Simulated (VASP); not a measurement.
## Au: 7 runs along one coordinate

System: Au (1 atom in the cell).
Method: Kohn-Sham DFT of a periodic cell, PBE, VASP PAW PBE potentials, recommended, no spin polarisation (VASP 6.6.1).

The 7 runs differ only in the geometry, by an even scaling of the cell at fixed fractional positions. The structure derives from an entry of the Crystallography Open Database.

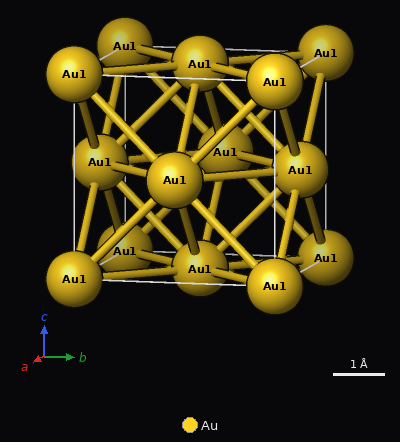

Figure 1. The structure of run 4 (ball-and-stick view of the cell 4 times as large as that of the calculation, set on its symmetry axes, seen slightly off an axis; atoms are numbered from 1 in the order of the input).

## INCAR of run 4
```
SYSTEM = Au
PREC = Accurate ; ENCUT = 520
EDIFF = 1E-7 ; ISMEAR = -1
SIGMA = 0.05 ; LREAL = .False.
LASPH = .True. ; NELM = 80
ALGO = Normal ; ISIF = 2
LWAVE = .False. ; LCHARG = .False.
GGA = PE ; NBANDS = 12
```

## KPOINTS of run 4
```
Automatic mesh
0
Gamma
  11 11 11
  0 0 0
```

## POSCAR of run 4
```
Au
1.0
    0.0000000000      2.0350000000      2.0350000000
    2.0350000000      0.0000000000      2.0350000000
    2.0350000000      2.0350000000      0.0000000000
Au
1
Direct
    0.0000000000      0.0000000000      0.0000000000
```

Command:
```bash
cat potpaw_PBE.64/Au/POTCAR > POTCAR
mpirun -np 1 vasp_std > vasp.out
```

Run 5 has the same physical settings and fractional positions; its lattice vectors (Å) are:
```
   0.000000    2.048477    2.048477
   2.048477    0.000000    2.048477
   2.048477    2.048477    0.000000
```

## Results, with one run withheld

```csv
run,volume per atom (Å³),"free energy per atom, from the lowest run given (meV)",pressure (GPa)
1,15.843,143.52,25.06
2,16.181,96.39,19.57
3,16.518,60.09,14.74
4,16.855,33.40,10.47
5,17.192,?,?
6,17.529,4.29,3.40
7,17.866,0.00,0.50
```

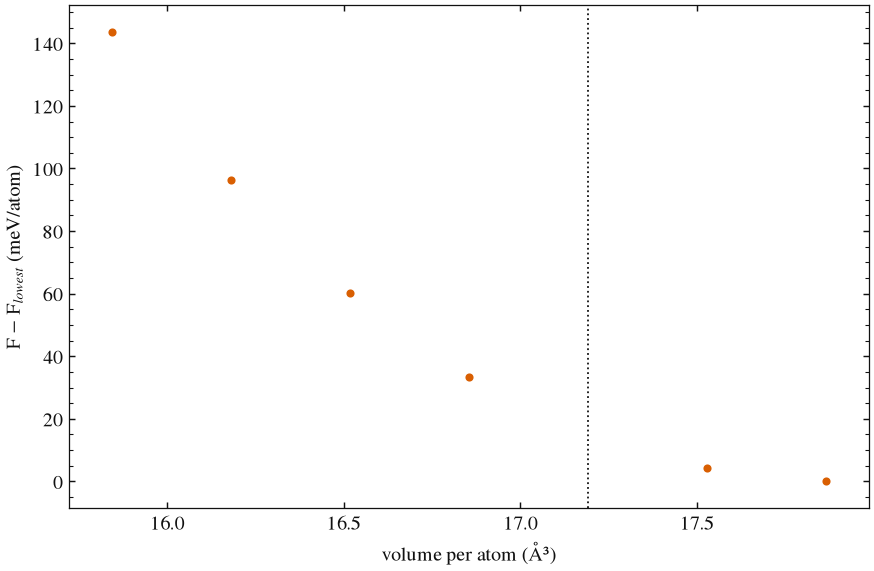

Figure 2. Free energy per atom of the runs given; the dotted line marks run 5.

Fit the runs given and predict run 5.

A cubic polynomial in V^(−2/3) (the Birch–Murnaghan form), fitted to the 6 runs given, misses them by at most 0.04 meV per atom. With x = V^(−2/3) − 0.15261 Å⁻², it reads F = 39.049 + 11932 x + 9.3918e+05 x² + 4.6077e+06 x³ (meV per atom). At run 5 it gives 15.12 meV per atom, and the run itself gives 15.10. The slope of the fit gives a pressure −dF/dV of 6.85 GPa there, and the run prints 6.71 GPa. The two needn't agree exactly: the fit is approximate, and the printed stress carries an error of its own. The fit has no minimum inside this range.

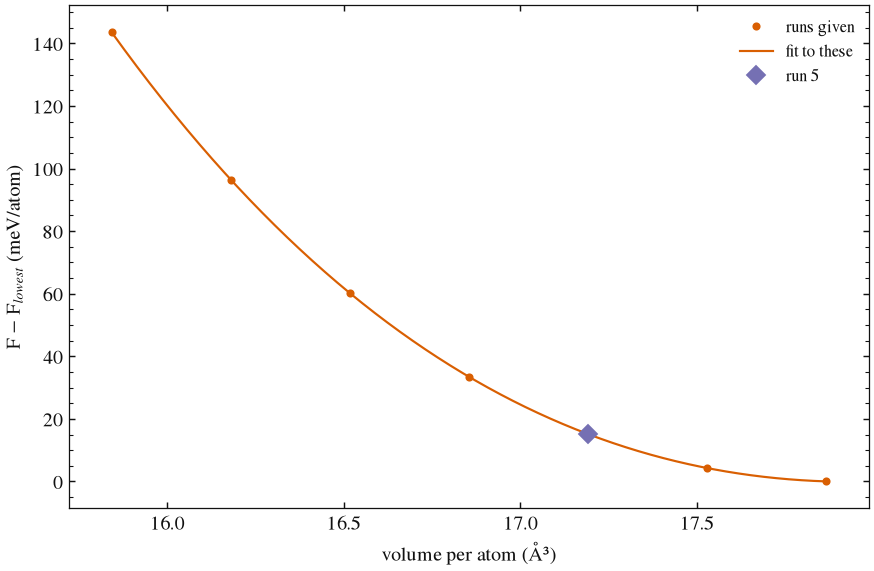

Figure 3. The fit and the withheld run.

## OSZICAR and lines of OUTCAR (run 5)
```
N       E                     dE             d eps       ncg     rms          rms(c)
DAV:   1     0.497340954214E+02    0.49734E+02   -0.56039E+03  1400   0.815E+02
DAV:   2    -0.277250301957E+01   -0.52507E+02   -0.49457E+02  1588   0.186E+02
DAV:   3    -0.347711339963E+01   -0.70461E+00   -0.70397E+00  1608   0.207E+01
DAV:   4    -0.347948484292E+01   -0.23714E-02   -0.23713E-02  1628   0.140E+00
DAV:   5    -0.347950239474E+01   -0.17552E-04   -0.17553E-04  1644   0.114E-01    0.912E+00
DAV:   6    -0.323466373328E+01    0.24484E+00   -0.65573E-01  1500   0.656E+00    0.581E+00
DAV:   7    -0.321640339319E+01    0.18260E-01   -0.62733E-02  1576   0.204E+00    0.275E+00
DAV:   8    -0.321428624281E+01    0.21172E-02   -0.14541E-03  1492   0.323E-01    0.242E-01
DAV:   9    -0.321427542719E+01    0.10816E-04   -0.88297E-06  1628   0.256E-02    0.260E-02
DAV:  10    -0.321428061592E+01   -0.51887E-05   -0.27723E-06  1608   0.161E-02    0.116E-03
DAV:  11    -0.321428057923E+01    0.36686E-07   -0.59742E-08  1320   0.186E-03
   1 F= -.32142806E+01 E0= -.32137253E+01  d E =-.111050E-02
[... from OUTCAR:]
  free energy    TOTEN  =        -3.21428058 eV
  energy without entropy =       -3.21317008  energy(sigma->0) =       -3.21372533
 E-fermi :   9.3787     XC(G=0): -12.6638     alpha+bet :-13.8118
  free  energy   TOTEN  =        -3.2142805792 eV
  energy  without entropy=       -3.2131700759  energy(sigma->0) =       -3.21372533
```

Notes: Spin–orbit coupling is left out, which matters for Au.

Wall-clock times: PBE single point, 7.3 s; PBE equation of state (5 runs), 7.4 to 10 s each. They ran on one MPI rank of Intel Xeon Platinum 8488C (Sapphire Rapids). Each time covers all that its run computed. The hosts were shared with other jobs, which can slow a run.
